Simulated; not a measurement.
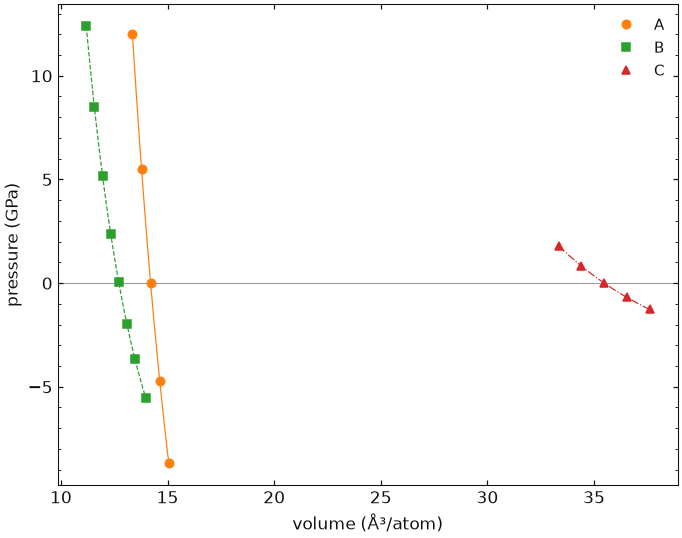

The picture above shows the pressure against volume, with one curve for each compound, for CsPbCl₃, KMgF₃ and ZrPbO₃ (all in space group Pm-3m (No. 221)). The labels are replaced by letters.

Calculation: third-order Birch-Murnaghan fit to density functional energies at scaled volumes of the given relaxed cell, shape and atoms relaxed at each volume (as far as symmetry leaves them free); energies count from the fitted minimum; plane waves with PAW datasets, Γ-centred k mesh. Level: PBEsol, no spin polarisation.

- wave cutoff: 420 eV
- k mesh: 6×6×6
- occupations: Gaussian
- smearing width: 0.02 eV

**Which letter stands for which compound?**

A: ZrPbO3; B: KMgF3; C: CsPbCl3.

Cost: 18 of the runs behind this (inputs of 5 atoms) took 1.1 to 11 s of wall time each (median 1.6 s), on 1 to 4 threads of various Arm Neoverse and Intel Xeon processors. The hosts were shared, and the program was a development build.
